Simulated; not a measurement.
## Electronic structure of KMnAs in real space

Input file:

```
crystal:
  lattice:
    - [3.8964574558, 0.0, 0.0]
    - [0.0, 3.8964574558, 0.0]
    - [0.0, 0.0, 10.7932648417]
  atoms:
    - { symbol: K, position: [0.5, 0.0, 0.6972502725] }
    - { symbol: K, position: [0.0, 0.5, 0.3027497275] }
    - { symbol: Mn, position: [0.5, 0.5, 0.0], spin: 2.23 }
    - { symbol: Mn, position: [0.0, 0.0, 0.0], spin: 2.23 }
    - { symbol: As, position: [0.5, 0.0, 0.1316556564] }
    - { symbol: As, position: [0.0, 0.5, 0.8683443436] }
basis:
  ecutwfc: 420
kpoints:
  mp_grid: { grid: [8, 8, 6] }
  band_path:
    path:
      - [[0.0, 0.0, 0.0], [0.0, 0.5, 0.0], [0.5, 0.5, 0.0], [0.0, 0.0, 0.0], [0.0, 0.0, 0.5], [0.0, 0.5, 0.5], [0.5, 0.5, 0.5], [0.0, 0.0, 0.5]]
      - [[0.0, 0.5, 0.0], [0.0, 0.5, 0.5]]
      - [[0.5, 0.5, 0.0], [0.5, 0.5, 0.5]]
    npoints: 14
hamiltonian:
  xc: lda
scf:
  occupations: { method: gaussian, width: 0.1 }
  n_extra_bands: 15
output:
  forces: true
  stress: true
  eigenvalues: true
  populations: true
  dos: { projected: true, de: 0.02, nscf_kmesh: { grid: [12, 12, 9] } }
  bader: true
  write_density: true
  write_potential: true
  elf: true
  volumetric_format: npy
magnetization:
  spin_polarized: true
```

Command:

```sh
dft run input.yaml --threads 2 --pin off --max-ram 5120MiB --backend cpu --events-out ev --progress --plain --runs-dir out
```

Below, planes, directions and counts refer to the conventional cell (a = 3.90 Å, b = 3.90 Å, c = 10.79 Å, α = 90.00°, β = 90.00°, γ = 90.00°).

Space group P4/nmm; a structure from a database of computed crystals, not necessarily the ambient phase; not relaxed (largest force 0.7 eV/Å); computed pressure about −5 GPa in this cell; the SCF solution may not be the lowest one; the program warned that another magnetic order may lie lower; spin-polarised.

All numbers below come from DFT LDA, scalar-relativistic, plane waves, PAW.

The density is the valence pseudo-density of a PAW calculation; it isn't the true density close to the nuclei.

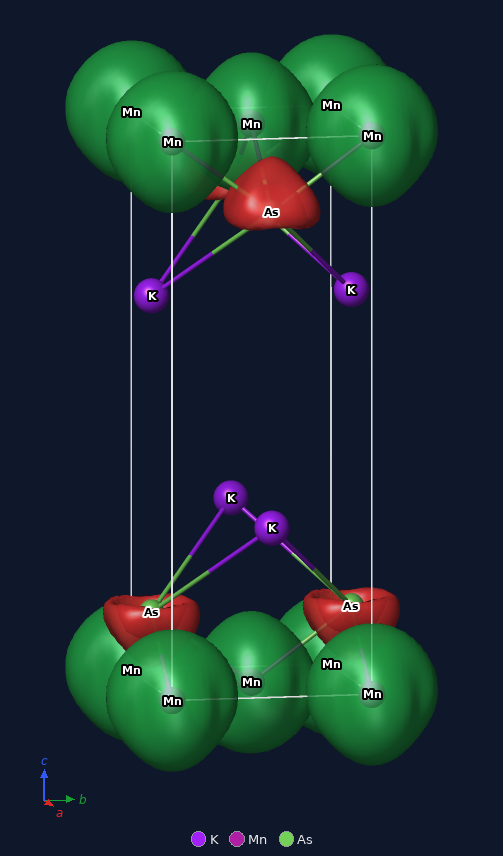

Figure 1. Isosurfaces of the spin density at +0.02 (green) and −0.02 e/Å³ (red), seen slightly off an axis. Sticks mark near contacts.

> Which atoms carry the moments, and with what signs?

The spin density sits on Mn: +1.8 μB (×2) in one cell of 6 atoms, with smaller moments on As (up to −0.08 μB): parallel moments (a ferromagnetic arrangement) in this solution. The cell of the calculation (6 atoms) carries 3.7 μB of net spin moment.

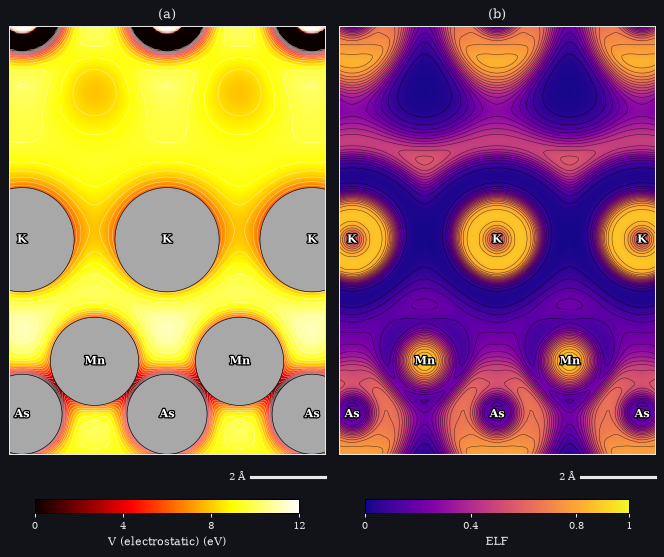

Figure 2. (a) electrostatic potential energy of an electron; (b) ELF on the (100) plane of the conventional cell. Grey discs cover the atomic cores in the potential map.

> Interpret the plot.

- The plane passes through K, Mn and As nuclei.
- Mn–As (2.41 Å): the ELF is about 0.45 at the midpoint.
- The features right at K and Mn lie inside the PAW spheres, where the map follows smoothed inner orbitals and isn't to be read closely.
- Outside the cores the potential energy rises away from the atoms and is highest about 2.2 Å from the nearest atoms; its zero is arbitrary.

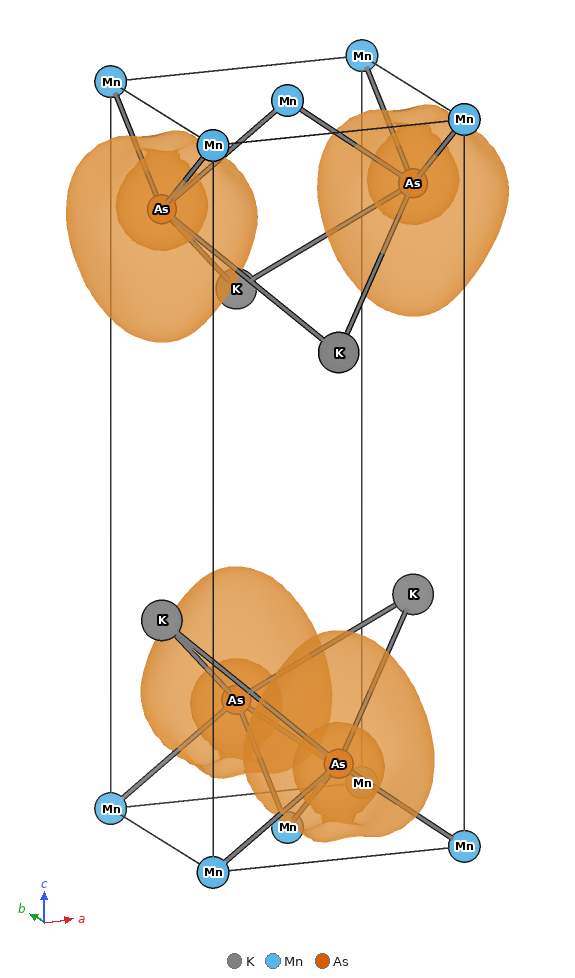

Figure 3. Isosurface of the ELF at 0.55 (orange), seen slightly off an axis. Only the valence region is drawn (cores and ρ < 0.01 e/Å³ removed). Sticks mark near contacts.

> Where are the electrons localised?

At this value the surface marks out two regions wrapped around As (the valence shell of each), counted in one cell of 6 atoms. Any copies at cell faces, edges or corners count once. Profiles from the grid: K–As (3.32 Å): the ELF is about 0.15 at the midpoint; no localised pair shows between them.

> What Bader charges does the calculation give?

Electrons move from K and Mn towards As. Bader charges: K +0.56, Mn +0.38 and As −0.94 e.

Time and hardware: the LDA single point behind this (6 atoms in its input) took 2.3 min on 2 threads of Arm Neoverse V2, with a peak memory of 1.2 GiB. The host was shared with other jobs. The program was a development build.
